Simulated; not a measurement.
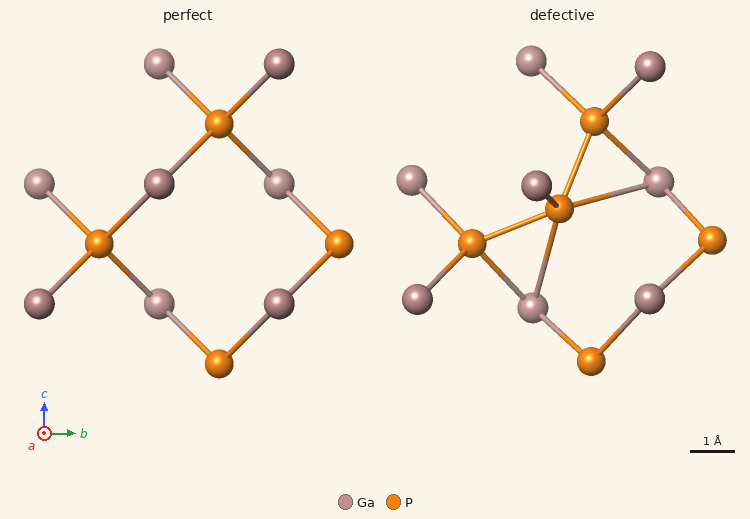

Left: perfect GaP. Right: the same region with one point defect, after relaxing the atoms in a supercell of 32 sites. Style: ball-and-stick. Shown: the atoms within 4.6 Å of one point, in a slice 5.0 Å thick across the line of sight, along the a axis.

Theory: DFT PBE, scalar-relativistic, plane waves, PAW. Settings: plane-wave cutoff 420 eV; k-point mesh 2 × 2 × 2; occupations gaussian; smearing width 0.01 eV; mesh shifted by (0.5, 0.5, 0.5); no spin polarisation. The cell is small and the k-mesh coarse, so the numbers are rough. A uniform background neutralises the charged cell. The axes drawn are those of the host's conventional cell.

**What kind of defect was made?**

An extra phosphorus atom is put between the host's atoms (an interstitial).

The charge state of the cell is +1.

**How does the lattice respond?**

The P atom starts with 4 Ga at 2.38 Å, 6 P at 2.75 Å around its place and ends with 2 P at 2.21 Å, 1 Ga at 2.24 Å. Of the host's atoms, a gallium atom moves furthest from its site, by 0.93 Å. The P atom itself moves about 1.10 Å from where it was put, the exact value depending on how a shift of the host is counted.

Wall time of the runs, where recorded: PBE single point (32 atoms), 14 s on 4 threads of Arm Neoverse V1; PBE relaxation (33 atoms), 2.7 min on 4 threads of Intel Xeon 6975P-C (Granite Rapids). Each time covers all that its run computed. The machines were shared, and the program was a development build.
